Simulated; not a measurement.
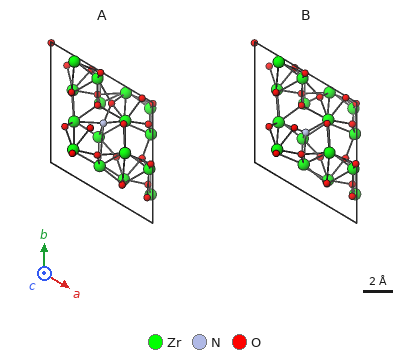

Two geometries of a defect cell of composition Zr16NO31 (cell charge +1), drawn at one scale. One is the start of a relaxation, the other its converged end. Style: ball-and-stick. Shown: the cell of the calculation (origin shifted), along the c axis.

These are results of DFT PBE, scalar-relativistic, plane waves, PAW, not measurements. Set-up: plane-wave cutoff 420 eV; k-point mesh 2 × 2 × 2; occupations gaussian; smearing width 0.01 eV; mesh shifted by (0.5, 0.5, 0.5); no spin polarisation; atoms relaxed in a fixed cell; force threshold 0.025 eV/Å; at most 45 steps.

> Which one is relaxed?

Structure A is the relaxed one. Case: N on a O site (a), charge +1, atoms relaxed at the host's cell. The largest move is that of the N atom, 0.71 Å roughly along +b. Largest moves by element: N 0.71 Å, O 0.55 Å, Zr 0.15 Å. The lattice vectors keep their values. Among the contacts that change: N–O 2.725 → 1.526 Å, N–Zr 2.425 → 3.248 Å, O–Zr 2.198 → 2.475 Å, O–Zr 2.059 → 2.294 Å. Bond angles that change, for instance: Zr–O–Zr 128.2° → 114.9°, Zr–O–Zr 111.4° → 123.9°, Zr–O–Zr 107.9° → 118.6°. Over 12 geometry steps the energy falls by 1.116 eV per cell of the calculation. Largest force component: 0.51 eV/Å at the start, 0.0085 eV/Å at the end.

Limits of the set-up: the cell is charged, on a uniform background, and energies carry no finite-size correction.

Timing: the PBE relaxation behind this (48 atoms in its input) took 7.2 min of wall time on 4 threads of Arm Neoverse V1, with a peak memory of 2.7 GiB. Command: `dft run input.yaml --threads 4 --pin off --max-ram 10240MiB --backend cpu --events-out ev --progress --plain --runs-dir out`. The machine was shared, so the time is rough. The program was a development build.
